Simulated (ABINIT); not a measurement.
Geometry relaxation of AlAs (part 2 of 2)

Continued. System: AlAs (F-43m, 2 atoms in the cell). Method: Kohn-Sham DFT of a periodic cell, LDA, PseudoDojo NC SR LDA v0.4.1 standard, no spin polarisation (ABINIT 10.8.3); cutoff 1088.46 eV, 6×6×6 k-mesh, fermi-dirac of 0.05 eV. The structure derives from an entry of the Crystallography Open Database.

### The program's output, continued
```
--------------------------------------------------------------------------------

---SELF-CONSISTENT-FIELD CONVERGENCE--------------------------------------------

--- !BeginCycle
iteration_state: {dtset: 1, itime: 3, icycle: 1, }
solver: {iscf: 7, nstep: 80, nline: 4, wfoptalg: 0, }
tolerances: {tolvrs: 1.00E-12, }
...

     iter   Etot(hartree)      deltaE(h)  residm     vres2
 ETOT  1  -108.36187915431    -1.084E+02 7.114E-02 1.235E+02
 ETOT  2  -108.37108896374    -9.210E-03 2.103E-04 7.674E+00
 ETOT  3  -108.37172767165    -6.387E-04 8.284E-05 1.549E-01
 ETOT  4  -108.37173410296    -6.431E-06 3.677E-05 4.135E-03
 ETOT  5  -108.37173446809    -3.651E-07 7.767E-07 1.094E-04
 ETOT  6  -108.37173447227    -4.182E-09 2.215E-06 1.725E-06
 ETOT  7  -108.37173447231    -4.493E-11 1.378E-07 7.517E-08
 ETOT  8  -108.37173447232    -3.823E-12 4.639E-07 3.930E-10
 ETOT  9  -108.37173447232     6.537E-13 2.706E-08 1.582E-12
 ETOT 10  -108.37173447232    -7.248E-13 1.008E-07 1.222E-14

 At SCF step   10       vres2   =  1.22E-14 < tolvrs=  1.00E-12 =>converged.

 Cartesian components of stress tensor (hartree/bohr^3)
  sigma(1 1)= -7.17395418E-07  sigma(3 2)=  0.00000000E+00
  sigma(2 2)= -7.17395418E-07  sigma(3 1)=  0.00000000E+00
  sigma(3 3)= -7.17395418E-07  sigma(2 1)=  0.00000000E+00

--- !ResultsGS
iteration_state: {dtset: 1, itime: 3, icycle: 1, }
comment   : Summary of ground state results
lattice_vectors:
- [  0.0000000,   5.3142800,   5.3142800, ]
- [  5.3142800,   0.0000000,   5.3142800, ]
- [  5.3142800,   5.3142800,   0.0000000, ]
lattice_lengths: [   7.51553,    7.51553,    7.51553, ]
lattice_angles: [ 60.000,  60.000,  60.000, ] # degrees, (23, 13, 12)
lattice_volume:   3.0016725E+02
convergence: {deltae: -7.248E-13, res2:  1.222E-14, residm:  1.008E-07, diffor: null, }
etotal    :  -1.08371734E+02
entropy   :   0.00000000E+00
fermie    :   1.66557429E-01
cartesian_stress_tensor: # hartree/bohr^3
- [ -7.17395418E-07,   0.00000000E+00,   0.00000000E+00, ]
- [  0.00000000E+00,  -7.17395418E-07,   0.00000000E+00, ]
- [  0.00000000E+00,   0.00000000E+00,  -7.17395418E-07, ]
pressure_GPa:   2.1107E-02
xred      :
- [  7.5000E-01,   7.5000E-01,   7.5000E-01, As]
- [  1.1282E-30,  -2.2060E-31,  -9.8115E-31, Al]
cartesian_forces: # hartree/bohr
- [ -7.91689212E-31,  -7.91689212E-31,   2.37506763E-30, ]
- [  7.91689212E-31,   7.91689212E-31,  -2.37506763E-30, ]
force_length_stats: {min:   2.62573607E-30, max:   2.62573607E-30, mean:   2.62573607E-30, }
...

 Integrated electronic density in atomic spheres:
 ------------------------------------------------
 Atom  Sphere_radius  Integrated_density
    1        2.00000         12.48748115
    2        2.00000          0.93046069

---OUTPUT-----------------------------------------------------------------------

 Cartesian coordinates (xcart) [bohr]
  7.97142003416942E+00  7.97142003416943E+00  7.97142003416943E+00
 -6.38641765315502E-30  7.81538236310810E-31  4.82334118053340E-30
 Reduced coordinates (xred)
  7.50000000000000E-01  7.50000000000000E-01  7.50000000000000E-01
  1.12821464230325E-30 -2.20595706180542E-31 -9.81150838182890E-31
 Cartesian forces (fcart) [Ha/bohr]; max,rms= 2.37507E-30 1.51597E-30 (free atoms)
 -7.91689211547821E-31 -7.91689211547821E-31  2.37506763464346E-30
  7.91689211547821E-31  7.91689211547821E-31 -2.37506763464346E-30
 Gradient of E wrt nuclear positions in reduced coordinates (gred)
 -8.41451632235746E-30 -8.41451632235746E-30  8.41451632235746E-30
  8.41451632235746E-30  8.41451632235746E-30 -8.41451632235746E-30
 Scale of Primitive Cell (acell) [bohr]
  7.51552688246334E+00  7.51552688246333E+00  7.51552688246333E+00
 Real space primitive translations (rprimd) [bohr]
  0.00000000000000E+00  5.31428002277962E+00  5.31428002277962E+00
  5.31428002277962E+00  0.00000000000000E+00  5.31428002277962E+00
  5.31428002277962E+00  5.31428002277962E+00  0.00000000000000E+00
 Unitary Cell Volume (ucvol) [Bohr^3]=  3.00167245489023E+02
 Angles (23,13,12)= [degrees]
  6.00000000000000E+01  6.00000000000000E+01  6.00000000000000E+01
 Lengths [Bohr]
  7.51552688246334E+00  7.51552688246333E+00  7.51552688246333E+00
 Stress tensor in cartesian coordinates (strten) [Ha/bohr^3]
 -7.17395417748797E-07  0.00000000000000E+00  0.00000000000000E+00
  0.00000000000000E+00 -7.17395417749664E-07  0.00000000000000E+00
  0.00000000000000E+00  0.00000000000000E+00 -7.17395417748797E-07
 Total energy (etotal) [Ha]= -1.08371734472318E+02

 Difference of energy with previous step (new-old):
           Absolute (Ha)=-8.33196E-05
           Relative     =-7.68832E-07

--- Iteration: ( 4/50) Internal Cycle: (1/1)
--------------------------------------------------------------------------------

---SELF-CONSISTENT-FIELD CONVERGENCE--------------------------------------------

--- !BeginCycle
iteration_state: {dtset: 1, itime: 4, icycle: 1, }
solver: {iscf: 7, nstep: 80, nline: 4, wfoptalg: 0, }
tolerances: {tolvrs: 1.00E-12, }
...

     iter   Etot(hartree)      deltaE(h)  residm     vres2
 ETOT  1  -108.37173095721    -1.084E+02 1.390E-07 4.465E-02
 ETOT  2  -108.37173427498    -3.318E-06 2.493E-08 2.718E-03
 ETOT  3  -108.37173450073    -2.258E-07 6.266E-09 5.511E-05
 ETOT  4  -108.37173450302    -2.282E-09 4.623E-10 1.490E-06
 ETOT  5  -108.37173450315    -1.287E-10 3.716E-11 3.689E-08
 ETOT  6  -108.37173450315    -4.263E-13 1.367E-11 5.757E-10
 ETOT  7  -108.37173450314     2.018E-12 2.036E-12 2.530E-11
 ETOT  8  -108.37173450315    -3.155E-12 6.793E-13 9.588E-14

 At SCF step    8       vres2   =  9.59E-14 < tolvrs=  1.00E-12 =>converged.

 Cartesian components of stress tensor (hartree/bohr^3)
  sigma(1 1)=  2.44318547E-09  sigma(3 2)=  0.00000000E+00
  sigma(2 2)=  2.44318547E-09  sigma(3 1)=  0.00000000E+00
  sigma(3 3)=  2.44318547E-09  sigma(2 1)=  0.00000000E+00

--- !ResultsGS
iteration_state: {dtset: 1, itime: 4, icycle: 1, }
comment   : Summary of ground state results
lattice_vectors:
- [  0.0000000,   5.3147880,   5.3147880, ]
- [  5.3147880,   0.0000000,   5.3147880, ]
- [  5.3147880,   5.3147880,   0.0000000, ]
lattice_lengths: [   7.51625,    7.51625,    7.51625, ]
lattice_angles: [ 60.000,  60.000,  60.000, ] # degrees, (23, 13, 12)
lattice_volume:   3.0025333E+02
convergence: {deltae: -3.155E-12, res2:  9.588E-14, residm:  6.793E-13, diffor: null, }
etotal    :  -1.08371735E+02
entropy   :   0.00000000E+00
fermie    :   1.66475665E-01
cartesian_stress_tensor: # hartree/bohr^3
- [  2.44318547E-09,   0.00000000E+00,   0.00000000E+00, ]
- [  0.00000000E+00,   2.44318547E-09,   0.00000000E+00, ]
- [  0.00000000E+00,   0.00000000E+00,   2.44318547E-09, ]
pressure_GPa:  -7.1881E-05
xred      :
- [  7.5000E-01,   7.5000E-01,   7.5000E-01, As]
- [  8.9187E-31,  -4.3703E-31,  -6.0052E-31, Al]
cartesian_forces: # hartree/bohr
- [ -3.95806771E-31,  -3.95806771E-31,   1.18742031E-30, ]
- [  3.95806771E-31,   3.95806771E-31,  -1.18742031E-30, ]
force_length_stats: {min:   1.31274255E-30, max:   1.31274255E-30, mean:   1.31274255E-30, }
...

 Integrated electronic density in atomic spheres:
 ------------------------------------------------
 Atom  Sphere_radius  Integrated_density
    1        2.00000         12.48792379
    2        2.00000          0.93058080

---OUTPUT-----------------------------------------------------------------------

 Cartesian coordinates (xcart) [bohr]
  7.97218201859837E+00  7.97218201859837E+00  7.97218201859837E+00
 -5.51431803468523E-30  1.54846518352941E-30  2.41738766762641E-30
 Reduced coordinates (xred)
  7.50000000000000E-01  7.50000000000000E-01  7.50000000000000E-01
  8.91867263917645E-31 -4.37025478697451E-31 -6.00516944786012E-31
 Cartesian forces (fcart) [Ha/bohr]; max,rms= 1.18742E-30 7.57912E-31 (free atoms)
 -3.95806770784044E-31 -3.95806770784044E-31  1.18742031235213E-30
  3.95806770784044E-31  3.95806770784044E-31 -1.18742031235213E-30
 Gradient of E wrt nuclear positions in reduced coordinates (gred)
 -4.20725816117873E-30 -4.20725816117873E-30  4.20725816117873E-30
  4.20725816117873E-30  4.20725816117873E-30 -4.20725816117873E-30
 Scale of Primitive Cell (acell) [bohr]
  7.51624528827249E+00  7.51624528827249E+00  7.51624528827249E+00
 Real space primitive translations (rprimd) [bohr]
  0.00000000000000E+00  5.31478801239892E+00  5.31478801239892E+00
  5.31478801239892E+00  0.00000000000000E+00  5.31478801239892E+00
  5.31478801239892E+00  5.31478801239892E+00  0.00000000000000E+00
 Unitary Cell Volume (ucvol) [Bohr^3]=  3.00253332270436E+02
 Angles (23,13,12)= [degrees]
  6.00000000000000E+01  6.00000000000000E+01  6.00000000000000E+01
 Lengths [Bohr]
  7.51624528827249E+00  7.51624528827249E+00  7.51624528827249E+00
 Stress tensor in cartesian coordinates (strten) [Ha/bohr^3]
  2.44318546904071E-09  0.00000000000000E+00  0.00000000000000E+00
  0.00000000000000E+00  2.44318546730599E-09  0.00000000000000E+00
  0.00000000000000E+00  0.00000000000000E+00  2.44318546730599E-09
 Total energy (etotal) [Ha]= -1.08371734503147E+02

 Difference of energy with previous step (new-old):
           Absolute (Ha)=-3.08288E-08
           Relative     =-2.84473E-10

 At Broyd/MD step   4, gradients are converged :
  max grad (force/stress) = 2.4432E-07 < tolmxf= 2.0000E-05 ha/bohr (free atoms)

================================================================================

 ----iterations are completed or convergence reached----

 Mean square residual over all n,k,spin=   46.792E-16; max=  67.926E-14
 reduced coordinates (array xred) for    2 atoms
       0.750000000000      0.750000000000      0.750000000000
       0.000000000000     -0.000000000000     -0.000000000000
 rms dE/dt=  5.9500E-30; max dE/dt=  8.4145E-30; dE/dt below (all hartree)
    1      -0.000000000000     -0.000000000000      0.000000000000
    2       0.000000000000      0.000000000000      0.000000000000

 cartesian coordinates (angstrom) at end:
    1      4.21869704255092     4.21869704255092     4.21869704255092
    2     -0.00000000000000     0.00000000000000     0.00000000000000

 cartesian forces (hartree/bohr) at end:
    1     -0.00000000000000    -0.00000000000000     0.00000000000000
    2      0.00000000000000     0.00000000000000    -0.00000000000000
 frms,max,avg= 7.5791226E-31 1.1874203E-30   0.000E+00  0.000E+00  0.000E+00 h/b

 cartesian forces (eV/Angstrom) at end:
    1     -0.00000000000000    -0.00000000000000     0.00000000000000
    2      0.00000000000000     0.00000000000000    -0.00000000000000
 frms,max,avg= 3.8973416E-29 6.1059607E-29   0.000E+00  0.000E+00  0.000E+00 e/A
 length scales=  7.516245288272  7.516245288272  7.516245288272 bohr
              =  3.977425715413  3.977425715413  3.977425715413 angstroms
 Fermi (or HOMO) energy (hartree) =   0.16648   Average Vxc (hartree)=  -0.35418
 Eigenvalues (hartree) for nkpt=  16  k points:
 kpt#   1, nband= 13, wtk=  0.00463, kpt=  0.0000  0.0000  0.0000 (reduced coord)
  -1.12798   -1.12798   -1.12798   -1.12750   -1.12750   -0.29964    0.14225    0.14225
   0.14225    0.21522    0.29998    0.29998    0.29998
      occupation numbers for kpt#   1
   2.00000    2.00000    2.00000    2.00000    2.00000    2.00000    2.00000    2.00000
   2.00000    0.00000    0.00000    0.00000    0.00000
 prteigrs : prtvol=0 or 1, do not print more k-points.

--- !EnergyTerms
iteration_state     : {dtset: 1, itime: 4, icycle: 1, }
comment             : Components of total free energy in Hartree
kinetic             :  7.68687344932455E+01
hartree             :  3.72724050520947E+01
xc                  : -2.45050741015354E+01
Ewald energy        : -5.38606601041235E+01
psp_core            :  1.71603671058563E+00
local_psp           : -9.55089647768719E+01
non_local_psp       : -5.03542117737330E+01
internal            : -1.08371734500338E+02
'-kT*entropy'       : -2.80900377283133E-09
total_energy        : -1.08371734503147E+02
total_energy_eV     : -2.94894512571204E+03
band_energy         : -1.15325779902888E+01
...

 Cartesian components of stress tensor (hartree/bohr^3)
  sigma(1 1)=  2.44318547E-09  sigma(3 2)=  0.00000000E+00
  sigma(2 2)=  2.44318547E-09  sigma(3 1)=  0.00000000E+00
  sigma(3 3)=  2.44318547E-09  sigma(2 1)=  0.00000000E+00

-Cartesian components of stress tensor (GPa)         [Pressure= -7.1881E-05 GPa]
- sigma(1 1)=  7.18809982E-05  sigma(3 2)=  0.00000000E+00
- sigma(2 2)=  7.18809981E-05  sigma(3 1)=  0.00000000E+00
- sigma(3 3)=  7.18809981E-05  sigma(2 1)=  0.00000000E+00

== END DATASET(S) ==============================================================
================================================================================

 -outvars: echo values of variables after computation  --------
            acell      7.5162452883E+00  7.5162452883E+00  7.5162452883E+00 Bohr
           etotal     -1.0837173450E+02
            fcart     -3.9580677078E-31 -3.9580677078E-31  1.1874203124E-30
                       3.9580677078E-31  3.9580677078E-31 -1.1874203124E-30
            rprim      0.0000000000E+00  7.0710678119E-01  7.0710678119E-01
                       7.0710678119E-01  0.0000000000E+00  7.0710678119E-01
                       7.0710678119E-01  7.0710678119E-01  0.0000000000E+00
           strten      2.4431854690E-09  2.4431854673E-09  2.4431854673E-09
                       0.0000000000E+00  0.0000000000E+00  0.0000000000E+00
           xangst      4.2186970426E+00  4.2186970426E+00  4.2186970426E+00
                      -2.9180514356E-30  8.1941248644E-31  1.2792264628E-30
             xred      7.5000000000E-01  7.5000000000E-01  7.5000000000E-01
                       8.9186726392E-31 -4.3702547870E-31 -6.0051694479E-31
 Calculation completed.
```

### Trajectory as extended XYZ (Å, eV, eV/Å), 4 frames, from step=0 to step=3
```
2
Lattice="0.0000 2.8304 2.8304 2.8304 0.0000 2.8304 2.8304 2.8304 0.0000" Properties=species:S:1:pos:R:3:forces:R:3 step=0 energy=-2948.94140
As    4.2456    4.2456    4.2456    0.0000   0.0000   0.0000
Al    0.0000    0.0000    0.0000    0.0000   0.0000   0.0000
2
Lattice="0.0000 2.8264 2.8264 2.8264 0.0000 2.8264 2.8264 2.8264 0.0000" Properties=species:S:1:pos:R:3:forces:R:3 step=1 energy=-2948.94286
As    4.2396    4.2396    4.2396    0.0000   0.0000   0.0000
Al    0.0000    0.0000    0.0000    0.0000   0.0000   0.0000
2
Lattice="0.0000 2.8122 2.8122 2.8122 0.0000 2.8122 2.8122 2.8122 0.0000" Properties=species:S:1:pos:R:3:forces:R:3 step=2 energy=-2948.94513
As    4.2183    4.2183    4.2183    0.0000   0.0000   0.0000
Al    0.0000    0.0000    0.0000    0.0000   0.0000   0.0000
2
Lattice="0.0000 2.8125 2.8125 2.8125 0.0000 2.8125 2.8125 2.8125 0.0000" Properties=species:S:1:pos:R:3:forces:R:3 step=3 energy=-2948.94513
As    4.2187    4.2187    4.2187    0.0000   0.0000   0.0000
Al    0.0000    0.0000    0.0000    0.0000   0.0000   0.0000
```

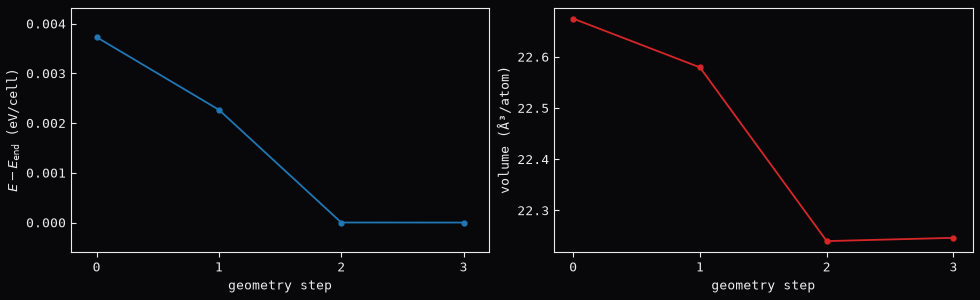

Progress of the relaxation, step by step (steps are counted from 0).

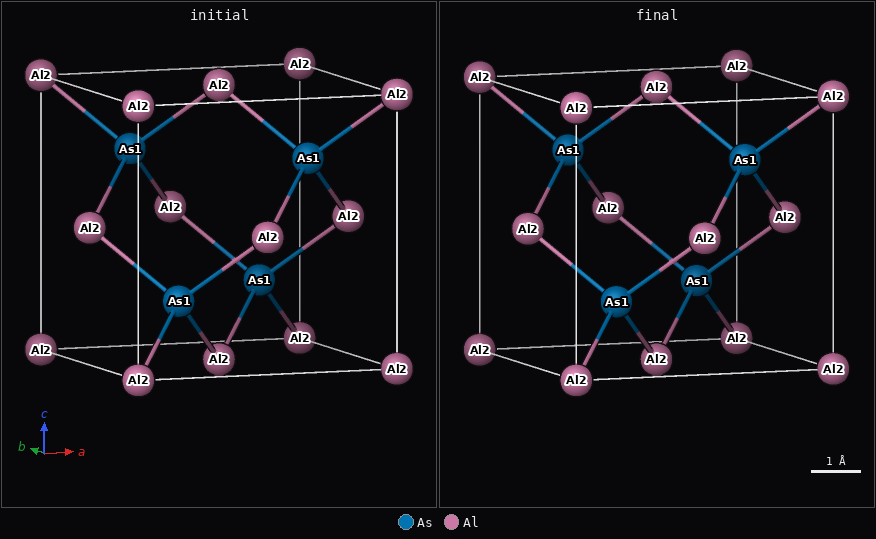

Before (left) and after (right) the relaxation, at one scale (ball-and-stick view of the cell 4 times as large as that of the calculation, set on its symmetry axes, seen slightly off an axis). No atom moves by more than 0.005 Å relative to the cell. The volume changes by −1.9 %, with a = b = c 5.661 → 5.625 Å (−0.6 %). Among the contacts that change: As1–Al2 2.451 → 2.436 Å. The space group stays F-43m (No. 216). The energy falls by 3.7 meV per cell of the calculation in 3 geometry steps. All forces vanish by symmetry, so only the cell relaxes. (Atoms are counted from 1 in the order of the input.)

This output came from the following input.

### Input
```
# Pseudopotentials
pp_dirpath "./"
pseudos "As.upf, Al.upf"

# Structure
acell 3*1.0 Angstrom
rprim
     0.0000000000     2.8304000000     2.8304000000
     2.8304000000     0.0000000000     2.8304000000
     2.8304000000     2.8304000000     0.0000000000
ntypat 2
znucl 33 13
natom 2
typat 1 2
chkprim 0
chksymtnons 0
tolsym 1.0e-6
xred
            3/4            3/4            3/4
            0.0            0.0            0.0

# Plane-wave basis
ecut 40.0
ecutsm 0.5

# k points
kptopt 1
ngkpt 6 6 6
nshiftk 1
shiftk 0.0 0.0 0.0

# Exchange and correlation
ixc 7

# Bands and occupations
nband 13
occopt 3
tsmear 0.05 eV

# SCF cycle
nstep 80
tolvrs 1.0e-12

# Output
iomode 3
prteig 0
prtebands 0
prtwf 0
prtden 0

# Relaxation
ionmov 2
optcell 2
ntime 50
tolmxf 2.0e-5
dilatmx 1.08
```

Run as:
```bash
mpirun --bind-to none -np 4 abinit run.abi > log 2>&1
```

### Key numbers

| quantity | value |
| --- | --- |
| outcome | converged |
| space group (tolerance 0.01 Å) | F-43m (216) |
| electrons treated | 18 |
| free energy | −2948.9451 eV |
| Fermi energy | 4.530 eV |
| gap on the k-point mesh | 1.32 eV |
| pressure | 0.00 GPa |
| final volume | 44.49 Å³ |
| largest force (length of the vector) at the end | under 0.001 eV/Å |
| final cell | a = 3.977 Å, b = 3.977 Å, c = 3.977 Å, α = 60.00°, β = 60.00°, γ = 60.00° |
| hardware | 4 threads of Arm Neoverse V1, 24 GiB of memory available, shared host |
